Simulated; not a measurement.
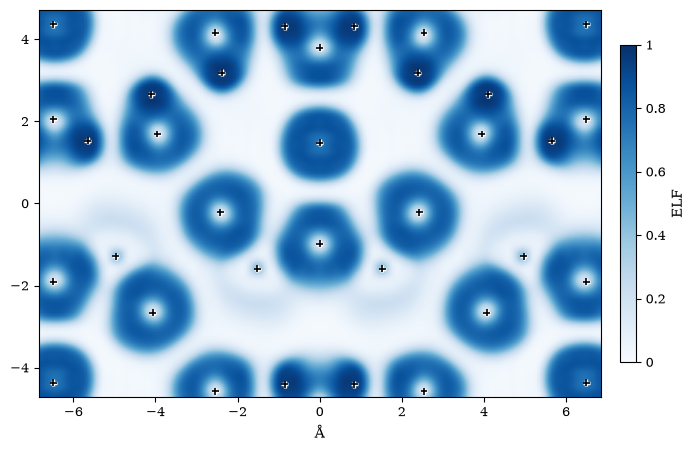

The electron localisation function on a plane through atoms (crosses mark nuclei in the plane).

These are results of DFT LDA, scalar-relativistic, plane waves, PAW, not measurements.

Candidates:
A. H₄CSN₂, a = 7.11 Å, b = 8.34 Å, c = 5.27 Å, α = 90.00°, β = 90.00°, γ = 90.00°. Space group Pnma.
B. CaAl₂Si₂H₄O₁₀, a = 5.22 Å, b = 5.22 Å, c = 12.99 Å, α = 90.00°, β = 90.00°, γ = 113.28°. Space group Cmcm.
C. Mg₅Pd₂, a = 8.50 Å, b = 8.50 Å, c = 8.05 Å, α = 90.00°, β = 90.00°, γ = 120.00°. Space group P6₃/mmc.

Q: Which system is this?

A: Candidate B: CaAl₂Si₂H₄O₁₀ on the (110) plane of the calculation cell, which holds Ca, Si, H and O. O–H (0.99 Å): the ELF climbs to about 1 towards the hydrogen, as it does in any bond to H (a covalent bond by its length). Si–O (1.64 Å): the ELF peaks at about 0.85 between the atoms, as expected for a shared but strongly polarised pair.

Wall-clock times: LDA single point (28 atoms), 2.2 min; LDA cell relaxation (2 runs, 32 to 38 atoms), 2 to 3.5 min each. They ran on 8 threads of various Arm Neoverse and Intel Xeon processors. Each time covers all that its run computed. The hosts were shared with other jobs. The program was a development build.
